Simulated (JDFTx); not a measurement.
## A series of single points on Na

System: Na (Im-3m, 1 atom in the cell).
Method: Kohn-Sham DFT of a periodic cell, LDA, PseudoDojo-SR-LDA-0.4.1-standard, no spin polarisation (JDFTx 1.7.0 (patched build)).

The 7 runs differ only in the geometry, by an even scaling of the cell at fixed fractional positions. The structure derives from an entry of the Crystallography Open Database.

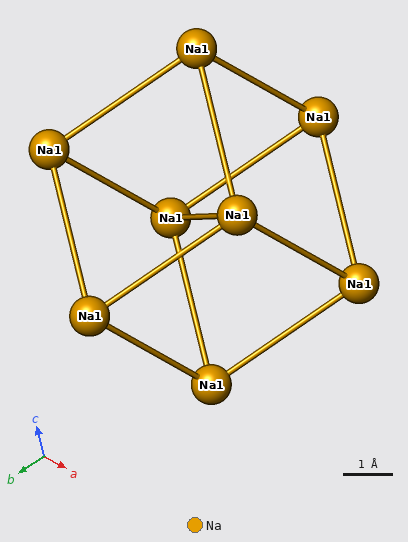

Figure 1. The structure of run 4 (ball-and-stick view of the cell of the calculation, seen at an oblique angle; atoms are numbered from 1 in the order of the input).

### Input of run 4
```
lattice Body-Centered Cubic 8.0918072656
coords-type Lattice
ion Na     0.0000000000     0.0000000000     0.0000000000 1

ion-species pseudo/Na.upf
elec-cutoff 44
elec-ex-corr lda-PW
kpoint-folding 9 9 9
elec-smearing Fermi 0.0018374661
elec-n-bands 10
electronic-SCF nIterations 100 energyDiffThreshold 1e-09
electronic-minimize nIterations 30 energyDiffThreshold 1e-7
forces-output-coords Cartesian

dump-name run.$VAR
dump End Ecomponents EigStats BandEigs Kpoints Forces Stress ElecDensity Dtot KEdensity
```

Command:
```bash
jdftx -c 1 -i Na.in -o Na.out
```

Lattice vectors (Å) and fractional positions of run 4:
```
  -2.141000    2.141000    2.141000
   2.141000   -2.141000    2.141000
   2.141000    2.141000   -2.141000
Na  0.000000  0.000000  0.000000
```

Run 2 has the same physical settings and fractional positions; its lattice vectors (Å) are:
```
  -2.112064    2.112064    2.112064
   2.112064   -2.112064    2.112064
   2.112064    2.112064   -2.112064
```

### Results, with one run withheld

| run | volume per atom (Å³) | free energy per atom, from the lowest run given (meV) | pressure (GPa) |
| --- | --- | --- | --- |
| 1 | 36.901 | 0.00 | −0.79 |
| 2 | 37.686 | ? | ? |
| 3 | 38.471 | 8.88 | −1.02 |
| 4 | 39.256 | 14.12 | −1.12 |
| 5 | 40.041 | 19.81 | −1.21 |
| 6 | 40.827 | 25.92 | −1.29 |
| 7 | 41.612 | 32.39 | −1.36 |

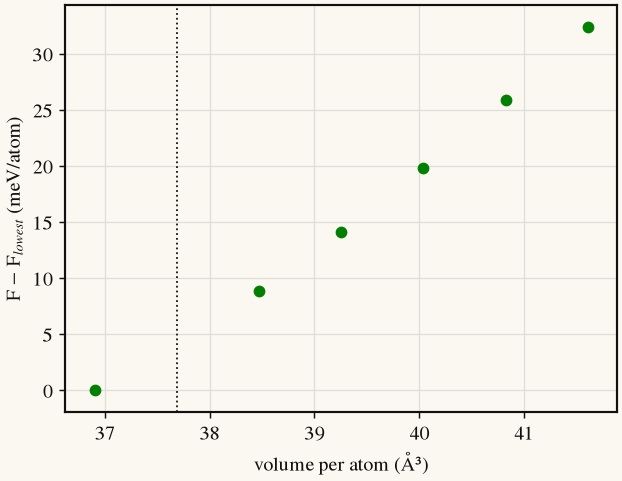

Figure 2. Free energy per atom of the runs given; the dotted line marks run 2.

Fit the runs given and predict run 2.

A cubic polynomial in V^(−2/3) (the Birch–Murnaghan form), fitted to the 6 runs given, misses them by under 0.01 meV per atom. With x = V^(−2/3) − 0.08627 Å⁻², it reads F = 15.59 − 4888.7 x + 2.4026e+05 x² − 4.0494e+05 x³ (meV per atom). At run 2 it gives 4.16 meV per atom, and the run itself gives 4.16. The slope of the fit gives a pressure −dF/dV of −0.91 GPa there, and the run prints −0.91 GPa. The fit has no minimum inside this range.

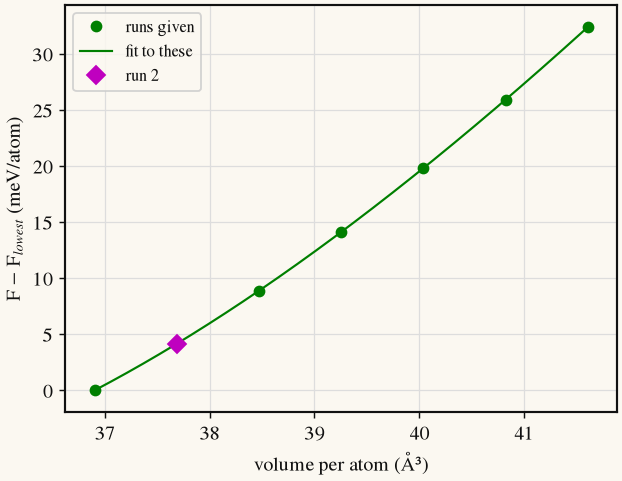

Figure 3. The fit and the withheld run.

### Some lines of the output (run 2)
```
[...]
unit cell volume = 254.318
     Etot =      -45.6139421416747126
        F =      -45.6140594104569743
	HOMO-LUMO gap: +0.007289
	Optical gap  : +0.132297 at state 22 ( [ +0.111111 +0.444444 -0.333333 ] spin 0 )
```

Cost: 7 timed runs behind this (LDA equation of state) took 41 to 47 s of wall time each (median 47 s), on one thread of Arm Neoverse V1. The hosts were shared with other jobs.
